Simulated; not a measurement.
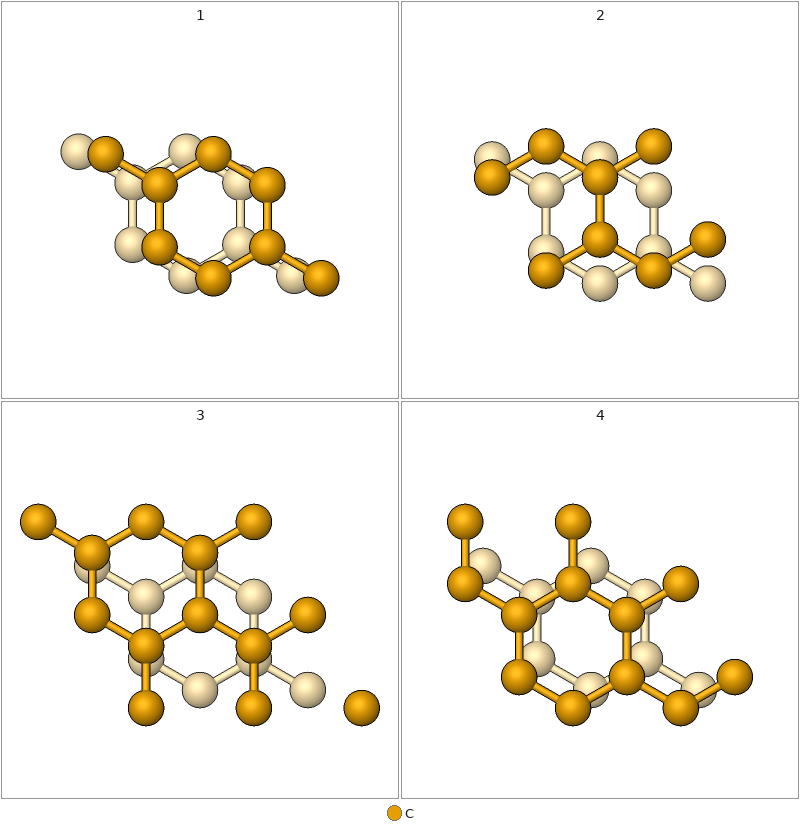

A bilayer of two C sheets, the upper one turned by 180 degrees about the normal (4 atoms in the cell). The upper layer of a bilayer is slid over the lower one; relaxed at each slide: nothing; the origin of the map has C3 above C1; the distance between the facing planes is held at 3.41 Å. Places are given modulo a cell vector. The map is drawn in real space over the plane of the slide. The grid has 6 × 6 points; 7 points were computed and 29 follow by symmetry. Energies are in mJ/m², from the lowest grid point. At a held distance the lowest stacking need not be the one that binds best once the distance relaxes. Method: DFT PBE+D3(BJ), scalar-relativistic, plane waves, PAW. Settings: cutoff 420 eV, k-mesh 15×15×1, gaussian smearing 0.1 eV, no spin polarisation.

The numbered pictures are structures from this grid. They are seen from 5° off the normal. The lower layer is drawn fainter.

Which is the most stable, and how do the others follow?

3, at (2/6, 4/6) of the cell vectors: 0.0 mJ/m²; 2, at (1/6, 2/6) of the cell vectors: 4.9 mJ/m²; 4, at (2/6, 0/6) of the cell vectors: 15.8 mJ/m²; 1, at (5/6, 1/6) of the cell vectors: 21.7 mJ/m².

The map, with the structures marked:

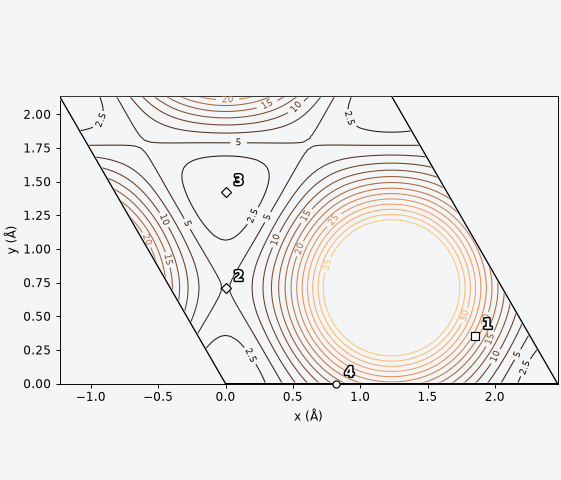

The picture shows contour lines labelled in mJ/m² (none above 35), the outline of one cell of the plane. Between grid points the surface is interpolated.

PAW datasets: the set soft_1.

Cost: the run behind this (4 atoms in its input) took 43 s on one thread of Intel Xeon Platinum 8488C (Sapphire Rapids). Launch command: `dft run input.yaml --threads 1 --pin off --max-ram 3072MiB --backend cpu --events-out ev --progress --plain --runs-dir out`. The host was shared with other jobs. The program was a development build.
